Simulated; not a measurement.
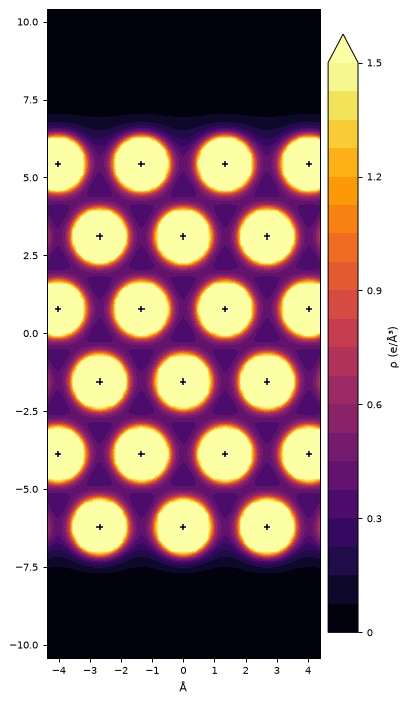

The valence electron density on a plane through atoms (crosses mark nuclei in the plane).

Computed with an electronic-structure code, DFT PBEsol, scalar-relativistic, plane waves, PAW.

Candidates:
A. ScPIr, a = 6.30 Å, b = 6.30 Å, c = 3.88 Å, α = 90.00°, β = 90.00°, γ = 120.00°. Space group P-62m; a cell that goes back to a database of computed crystals (as listed there, or changed since), not necessarily the ambient phase; computed without spin polarisation.
B. Ru (slab), a = 2.69 Å, b = 4.25 Å, c = 27.42 Å, α = 90.00°, β = 90.00°, γ = 90.00°. Not relaxed (largest force 0.9 eV/Å); computed without spin polarisation.
C. Ag (slab), a = 2.87 Å, b = 2.87 Å, c = 27.16 Å, α = 90.00°, β = 90.00°, γ = 90.00°. Computed without spin polarisation.

Q: Which candidate gave the map?

A: Candidate B: Ru on the (010) plane of the calculation cell, a cut from vacuum to vacuum, which holds Ru. Ru–Ru (2.69 Å): the density is about 0.4 e/Å³ at the midpoint.

Wall times: PBEsol single point (12 atoms), 1.9 min on 2 threads; PBEsol relaxation (7 atoms), 2.1 min on one thread; PBEsol cell relaxation (9 atoms), 3.3 min on 2 threads. They ran on Arm Neoverse V2. This isn't a like-for-like benchmark. The hosts were shared, and the program was a development build.
